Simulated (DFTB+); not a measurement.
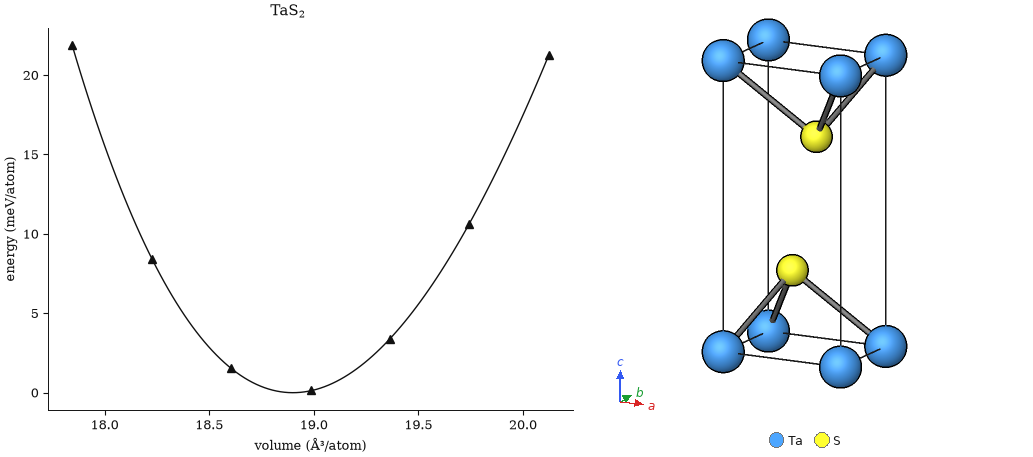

The plot gives the computed energy against volume for TaS₂, space group P-3m1 (No. 164). The conventional cell is drawn beside the plot.

Cell as given: a = 3.350 Å, b = 3.350 Å, c = 5.860 Å, α = 90.00°, β = 90.00°, γ = 120.00°; 3 atoms.

Computed with DFTB+ 25.1: tight-binding or semiempirical theory, no spin polarisation; energies at scaled volumes of the given cell, shape and fractions fixed, counted from the fit's minimum, third-order Birch-Murnaghan fit. Level: GFN1-xTB.

- k mesh: 4×4×4
- occupations: Fermi–Dirac
- smearing width: 0.05 eV
- potentials: the method's own minimal valence basis
- program settings: supercell 2,2,1, atoms in supercell 12

How stiff is the solid, and where is its volume at rest?

Answer. A third-order Birch–Murnaghan fit gives V0 = 18.90 Å³/atom, B0 = 102 GPa.

Keep in mind: older periodic electrostatics; shape and atomic fractions are frozen while scaling, which makes layered, chain and framework solids too stiff.

The computed values:

```tsv
volume (Å³/atom)	energy (meV/atom)
17.85	21.87
18.23	8.43
18.60	1.54
18.98	0.15
19.36	3.39
19.74	10.62
20.12	21.27
```

Cost: 8 timed runs behind this took 6.7 to 50 s of wall time each (median 7.2 s), on one thread of AMD EPYC 7R43 (Zen 3). Launch command: `dftb+ > dftb.out`. The hosts were shared with other jobs, which can slow a run.
